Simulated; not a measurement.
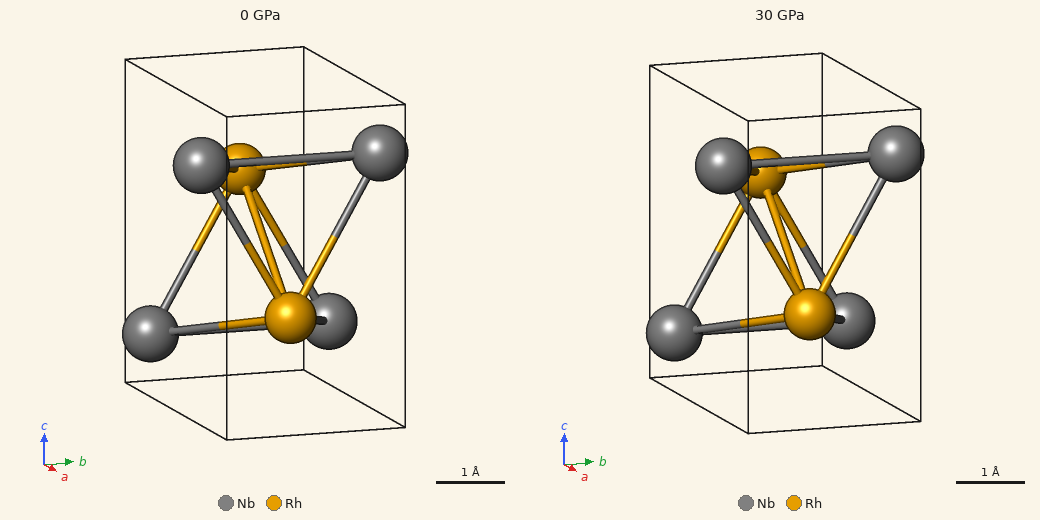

NbRh, space group Pmma (No. 51), relaxed (cell and atoms) under a series of hydrostatic pressures; the conventional cell is drawn at the lowest and the highest, to one scale (sticks follow a distance rule). The start was a structure as deposited in the Crystallography Open Database.

Alike in all runs: unnamed code; functional PBEsol; potentials built-in PAW; cutoff 420 eV; k mesh 6 × 9 × 6 on the run's cell of 4 atoms; occupations fermi-dirac, width 0.05 eV; no spin polarisation; no spin-orbit coupling.

```tsv
pressure (GPa)	volume (Å³/atom)	a (Å)	b (Å)	c (Å)
0.0	15.400	4.526	2.795	4.869
2.0	?	?	?	?
5.0	15.093	4.496	2.777	4.836
10.0	14.813	4.467	2.760	4.806
20.0	14.328	4.418	2.728	4.755
30.0	13.914	4.374	2.701	4.710
```

What equation of state do the given rows imply, and what volume does it predict for the missing row?

The fit gives V0 = 15.40 Å³/atom, B0 = 237 GPa and B0′ = 4.3, which puts the volume at 2.0 GPa at 15.27 Å³/atom. The run gave volume 15.273 Å³/atom; a 4.514 Å; b 2.788 Å; c 4.855 Å.

Which axis yields most up to 30 GPa?

The axes shrink nearly alike: a −3.3 %, b −3.4 %, c −3.3 %, against −9.6 % in volume.

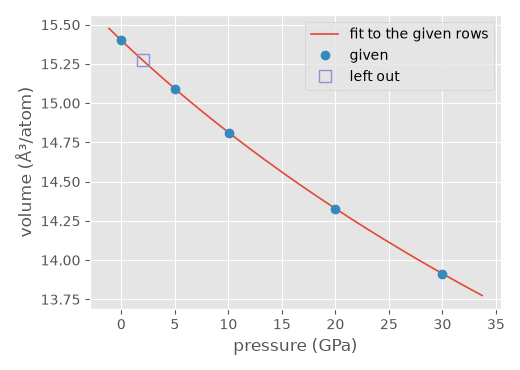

Volume against pressure, with the fit. The structure was kept in its own symmetry, so a change to another phase within this range wouldn't be seen.

Caveat: the plane-wave basis is chosen anew once the cell has moved, so the energies of steps on either side of that aren't comparable.

Timing: 6 timed runs behind this (PBEsol cell relaxation; inputs of 4 atoms) took 27 to 35 s of wall time each (median 32 s), on 2 threads of Arm Neoverse V2. Launch command: `dft run input.yaml --threads 2 --pin off --max-ram 5632MiB --backend cpu --events-out ev --progress --plain --runs-dir out`. The hosts were shared, so the times are rough. The program was a development build.
